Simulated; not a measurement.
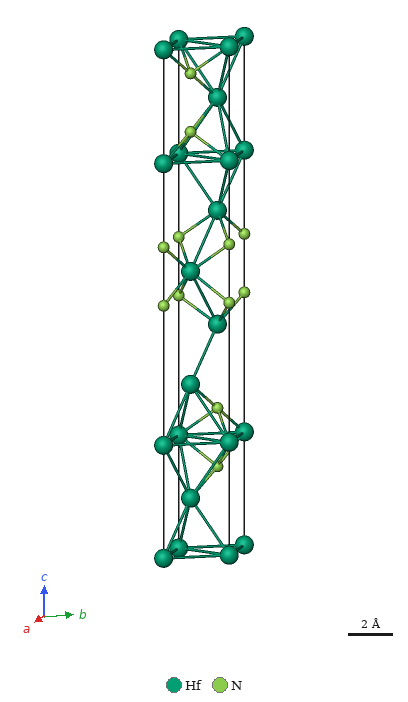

**Figure 1.** The structure as given in the input (ball-and-stick view of the cell 3 times as large as that of the calculation, set on its symmetry axes, seen slightly off an axis). Near neighbours in the crystal (not all of them lie inside the picture): Hf has 12 Hf at 3.19 to 3.26 Å and 3 N at 2.24 to 2.26 Å; Hf has 12 Hf at 3.19 to 3.26 Å and 6 N at 2.28 to 2.32 Å; N has 6 Hf at 2.24 to 2.32 Å.

# Hf$_{3}$N$_{2}$: a changed input and its effect

System: Hf$_{3}$N$_{2}$ (R3m, 5 atoms in the cell).
Method of run 1: DFT PBEsol, scalar-relativistic, plane waves, PAW, no spin polarisation.

The structure derives from a Materials Project entry. Text and figures count atoms from 1; the logs count them from 0 in places.

## Input file, run 1
```yaml
crystal:
  lattice:
    - [1.594030058, 0.9203136831, 7.9652816906]
    - [-1.594030058, 0.9203136831, 7.9652816906]
    - [0.0, -1.8406273662, 7.9652816906]
  atoms:
    - { symbol: Hf, position: [0.999074, 0.999074, 0.999074] }
    - { symbol: Hf, position: [0.776915, 0.776915, 0.776915] }
    - { symbol: Hf, position: [0.222894, 0.222894, 0.222894] }
    - { symbol: "N", position: [0.387516, 0.387516, 0.387516] }
    - { symbol: "N", position: [0.502501, 0.502501, 0.502501] }
basis:
  ecutwfc: 420
kpoints:
  mp_grid: { grid: [6, 6, 6] }
hamiltonian:
  xc: pbesol
scf:
  occupations: { method: gaussian, width: 0.1 }
output:
  forces: true
  stress: true
  eigenvalues: true
```

Launched with:
```bash
dft run input.yaml --threads 1 --pin off --max-ram 2560MiB --backend cpu --events-out ev --progress --plain --runs-dir out
```

Hardware: 1 thread of Intel Xeon @ 2.50GHz (Skylake/Cascade Lake), 32 GiB of memory available, shared host.

## Output, shortened to warnings, some set-up lines, iterations and results (run 1)
```
Basis set: ecut = 420 eV, 1383 PW (Γ), FFT grids on a1−a3, a2−a3, a3, exchange–correlation on 48×48×120 points (8 copies of the dense FFT grid, shifted against one another)
Symmetry: 6 space group operations
k-points: 32 of 216 (time reversal used)
Initial density: superposition of atomic densities (neutral atoms: chi_scale 0, normalization atom), corrected by the library's trained network
[...]
SCF iter   1: F=—  HF=-47558.445939 eV  |F-HF|=—  |Δ(HF+E_count)|=         —  Δρ=9.65e-3  dr2=1.87e-1  ethr=1.77e-3  ⟨swp⟩=4.5  Hψ=4949  notcnv=0  defer=7
SCF iter   2: F=—  HF=-47558.429042 eV  |F-HF|=—  |Δ(HF+E_count)|=   1.69e-2  Δρ=4.53e-3  dr2=5.48e-2  ethr=2.12e-4  ⟨swp⟩=1.1  Hψ=1956  notcnv=0  defer=27
SCF iter   3: F=—  HF=-47558.423172 eV  |F-HF|=—  |Δ(HF+E_count)|=   5.87e-3  Δρ=1.87e-3  dr2=1.04e-2  ethr=6.22e-5  ⟨swp⟩=1.9  Hψ=1638  notcnv=0  defer=27
SCF iter   4: F=—  HF=-47558.421839 eV  |F-HF|=—  |Δ(HF+E_count)|=   1.33e-3  Δρ=9.03e-4  dr2=8.28e-4  ethr=1.18e-5  ⟨swp⟩=2.0  Hψ=2370  notcnv=0  defer=27
SCF iter   5: F=—  HF=-47558.421125 eV  |F-HF|=—  |Δ(HF+E_count)|=   7.15e-4  Δρ=4.86e-4  dr2=1.70e-4  ethr=9.41e-7  ⟨swp⟩=2.1  Hψ=2759  notcnv=0  defer=27
SCF iter   6: F=—  HF=-47558.421103 eV  |F-HF|=—  |Δ(HF+E_count)|=   2.14e-5  Δρ=1.63e-4  dr2=2.39e-5  ethr=1.93e-7  ⟨swp⟩=2.0  Hψ=2982  notcnv=0  defer=27
SCF iter   7: F=—  HF=-47558.421083 eV  |F-HF|=—  |Δ(HF+E_count)|=   2.01e-5  Δρ=6.20e-5  dr2=3.54e-6  ethr=2.72e-8  ⟨swp⟩=2.3  Hψ=3098  notcnv=0  defer=41
SCF iter   8: F=—  HF=-47558.421083 eV  |F-HF|=—  |Δ(HF+E_count)|=   1.50e-7  Δρ=3.21e-5  dr2=9.60e-7  ethr=4.02e-9  ⟨swp⟩=2.7  Hψ=3135  notcnv=0  defer=42
SCF iter   9: F=—  HF=-47558.421082 eV  |F-HF|=—  |Δ(HF+E_count)|=   1.22e-6  Δρ=1.35e-5  dr2=2.01e-7  ethr=1.09e-9  ⟨swp⟩=2.3  Hψ=2887  notcnv=0  defer=42
SCF iter  10: F=-47558.421082 eV  HF=-47558.421082 eV  |F-HF|=3.27e-8  |Δ(HF+E_count)|=   1.13e-7  Δρ=5.57e-6  dr2=2.88e-8  ethr=1.14e-10  ⟨swp⟩=12.3  Hψ=8964  notcnv=0
SCF 1 converged in 10 iterations: F = -47558.421082 eV  dr2 = 2.88e-8
SCF converged after 10 iterations
Free energy (F): -47558.421082 eV
Harris-Foulkes:  -47558.421082 eV  (|F-HF|=3.27e-8)
Internal energy: -47558.407622 eV  (E = F + TS)
E sigma→0 (E₀):  -47558.414352 eV
Entropy (-TS):   -0.013460 eV (-2.692 meV/atom)
Fermi energy:    21.312823 eV
--- Per-component energies (eV) ---
  E_band       = 324.579500
  E_kinetic    = 1531.800764
  E_local      = -14869.003218  (includes V_loc(G=0)·N_el)
  E_nonlocal   = -3624.612983
  E_hartree    = 7007.571494
  E_xc         = -1013.481711
  E_vxc        = -951.966075  (∫ρ·V_xc dr)
  E_paw        = -20665.426772  (= ΣΔE_a)
  E_vpaw       = 4223.213509  (= ΣTr[D̂ρ^β])
  E_aug_tail   = 0.000180  (compensation charges beyond the density's cutoff)
  E_ewald      = -15929.064848
  E_core_change = 3.809472  (= ΣΔE_core)
  E_smearing   = -0.013460  (= −TS)
  E_closure    = -0.000000  (closes the sum)
  Σ components = -47558.421082   (vs F -47558.421082, Δ=0.00e0)
--- Forces (eV/Å), atoms counted from 1 ---
  atom   1  Hf     0.00000000    -0.00000000     0.25454837
  atom   2  Hf     0.00000000     0.00000000     0.05278499
  atom   3  Hf     0.00000000    -0.00000000    -0.32559892
  atom   4  N      0.00000000     0.00000000    -0.05916608
  atom   5  N      0.00000000     0.00000000     0.07751353
  max |Σ_I F_I| component: 8.19e-5 eV/Å
--- Stress (GPa, compression-positive) ---
       -5.855801       0.000000      -0.000000
        0.000000      -5.855801      -0.000000
       -0.000000      -0.000000      -6.791864
  P = ⅓ Tr σ = -6.1678 GPa (-61.678 kbar)
```

The input of run 2 differs as follows (lines with − go, lines with + come):
```diff
-  mp_grid: { grid: [6, 6, 6] }
+  mp_grid: { grid: [12, 12, 12] }
+  populations: true
```

What does this change do to the results?

The free energy of run 2 is 4.5 meV per atom higher, which measures how much it depends on this numerical setting. The largest force goes from 0.326 to 0.286 eV/Å. The number of SCF iterations is the same. The irreducible k-points go from 32 to 189. On the same kind of shared host run 2 took about 7.3 times as long.

## Output, shortened to warnings, some set-up lines, iterations and results (run 2)
```
Basis set: ecut = 420 eV, 1383 PW (Γ), FFT grids on a1−a3, a2−a3, a3, exchange–correlation on 48×48×120 points (8 copies of the dense FFT grid, shifted against one another)
Symmetry: 6 space group operations
k-points: 189 of 1728 (time reversal used)
Initial density: superposition of atomic densities (neutral atoms: chi_scale 0, normalization atom), corrected by the library's trained network
[...]
SCF iter   1: F=—  HF=-47558.422364 eV  |F-HF|=—  |Δ(HF+E_count)|=         —  Δρ=9.49e-3  dr2=1.90e-1  ethr=1.77e-3  ⟨swp⟩=4.4  Hψ=29160  notcnv=0  defer=48
SCF iter   2: F=—  HF=-47558.405874 eV  |F-HF|=—  |Δ(HF+E_count)|=   1.65e-2  Δρ=4.43e-3  dr2=5.11e-2  ethr=2.16e-4  ⟨swp⟩=1.0  Hψ=11542  notcnv=0  defer=163
SCF iter   3: F=—  HF=-47558.400566 eV  |F-HF|=—  |Δ(HF+E_count)|=   5.31e-3  Δρ=1.80e-3  dr2=8.47e-3  ethr=5.80e-5  ⟨swp⟩=1.9  Hψ=9693  notcnv=0  defer=163
SCF iter   4: F=—  HF=-47558.399369 eV  |F-HF|=—  |Δ(HF+E_count)|=   1.20e-3  Δρ=8.92e-4  dr2=8.09e-4  ethr=9.63e-6  ⟨swp⟩=2.0  Hψ=13901  notcnv=0  defer=163
SCF iter   5: F=—  HF=-47558.398747 eV  |F-HF|=—  |Δ(HF+E_count)|=   6.23e-4  Δρ=4.61e-4  dr2=1.75e-4  ethr=9.19e-7  ⟨swp⟩=2.0  Hψ=16092  notcnv=0  defer=163
SCF iter   6: F=—  HF=-47558.398718 eV  |F-HF|=—  |Δ(HF+E_count)|=   2.88e-5  Δρ=1.53e-4  dr2=2.58e-5  ethr=1.99e-7  ⟨swp⟩=2.0  Hψ=17583  notcnv=0  defer=163
SCF iter   7: F=—  HF=-47558.398690 eV  |F-HF|=—  |Δ(HF+E_count)|=   2.82e-5  Δρ=6.87e-5  dr2=4.23e-6  ethr=2.93e-8  ⟨swp⟩=2.0  Hψ=17029  notcnv=0  defer=260
SCF iter   8: F=—  HF=-47558.398689 eV  |F-HF|=—  |Δ(HF+E_count)|=   7.59e-7  Δρ=2.94e-5  dr2=7.65e-7  ethr=4.80e-9  ⟨swp⟩=2.7  Hψ=18425  notcnv=0  defer=272
SCF iter   9: F=—  HF=-47558.398688 eV  |F-HF|=—  |Δ(HF+E_count)|=   1.05e-6  Δρ=1.18e-5  dr2=1.40e-7  ethr=8.69e-10  ⟨swp⟩=2.6  Hψ=17851  notcnv=0  defer=279
SCF iter  10: F=-47558.398688 eV  HF=-47558.398688 eV  |F-HF|=3.67e-8  |Δ(HF+E_count)|=   4.62e-8  Δρ=5.40e-6  dr2=2.67e-8  ethr=1.14e-10  ⟨swp⟩=11.6  Hψ=51285  notcnv=0
SCF 1 converged in 10 iterations: F = -47558.398688 eV  dr2 = 2.67e-8
SCF converged after 10 iterations
Free energy (F): -47558.398688 eV
Harris-Foulkes:  -47558.398688 eV  (|F-HF|=3.67e-8)
Internal energy: -47558.384819 eV  (E = F + TS)
E sigma→0 (E₀):  -47558.391753 eV
Entropy (-TS):   -0.013869 eV (-2.774 meV/atom)
Fermi energy:    21.308065 eV
--- Per-component energies (eV) ---
  E_band       = 324.683128
  E_kinetic    = 1531.860563
  E_local      = -14869.121074  (includes V_loc(G=0)·N_el)
  E_nonlocal   = -3624.619099
  E_hartree    = 7007.654893
  E_xc         = -1013.482014
  E_vxc        = -951.967121  (∫ρ·V_xc dr)
  E_paw        = -20665.422891  (= ΣΔE_a)
  E_vpaw       = 4223.221322  (= ΣTr[D̂ρ^β])
  E_aug_tail   = 0.000180  (compensation charges beyond the density's cutoff)
  E_ewald      = -15929.064848
  E_core_change = 3.809472  (= ΣΔE_core)
  E_smearing   = -0.013869  (= −TS)
  E_closure    = -0.000000  (closes the sum)
  Σ components = -47558.398688   (vs F -47558.398688, Δ=0.00e0)
--- Forces (eV/Å), atoms counted from 1 ---
  atom   1  Hf     0.00000000    -0.00000000     0.22288830
  atom   2  Hf    -0.00000000     0.00000000     0.02481572
  atom   3  Hf     0.00000000     0.00000000    -0.28604130
  atom   4  N      0.00000000     0.00000000    -0.00331002
  atom   5  N      0.00000000     0.00000000     0.04172352
  max |Σ_I F_I| component: 7.62e-5 eV/Å
--- Stress (GPa, compression-positive) ---
       -5.773416       0.000000      -0.000000
        0.000000      -5.773416      -0.000000
       -0.000000      -0.000000      -6.887158
  P = ⅓ Tr σ = -6.1447 GPa (-61.447 kbar)
--- Löwdin populations: 5 sites ---
  site symbol       q [e]
     0     Hf     25.6172
     1     Hf     25.3295
     2     Hf     25.5562
     3      N      5.6202
     4      N      5.6382
  spilling = 0.002712 (of n_electrons = 88.000000)
```

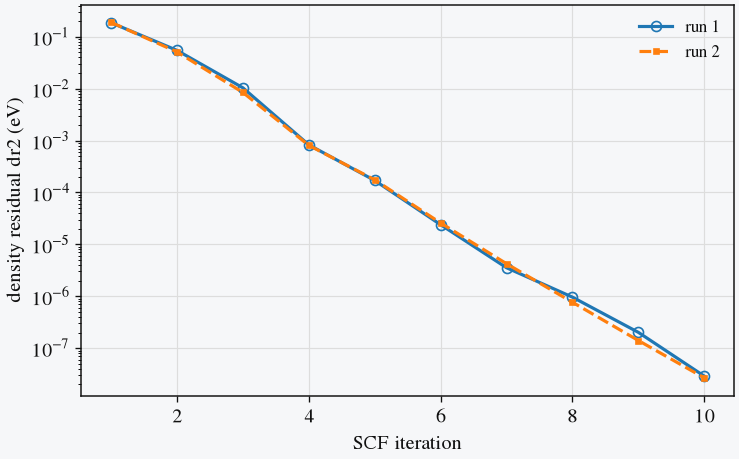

**Figure 2.** Convergence of the two runs: density residual dr2 against the SCF iteration. Run 1 takes 10 iterations in all, and run 2 takes 10.

## The two runs side by side

| quantity | run 1 | run 2 |
| --- | --- | --- |
| outcome | converged | converged |
| free energy per atom (eV) | −9511.6842 | −9511.6797 |
| energy per atom, smearing taken to zero (eV) | −9511.6829 | −9511.6784 |
| gap on the mesh (eV) | 0.00 | 0.00 |
| pressure (GPa) | −6.17 | −6.14 |
| largest force (eV/Å) | 0.326 | 0.286 |
| SCF iterations | 10 | 10 |
| irreducible k-points | 32 | 189 |
| plane waves at Γ | 1383 | 1383 |
| wall time (shared host) | 11 s | 77 s |

For both runs: Spin–orbit coupling is left out, which matters for Hf. For run 1: The cell is under a tension of 6.2 GPa at this level, so it is not at its volume of zero pressure. For run 2: The cell is under a tension of 6.1 GPa at this level, so it is not at its volume of zero pressure.
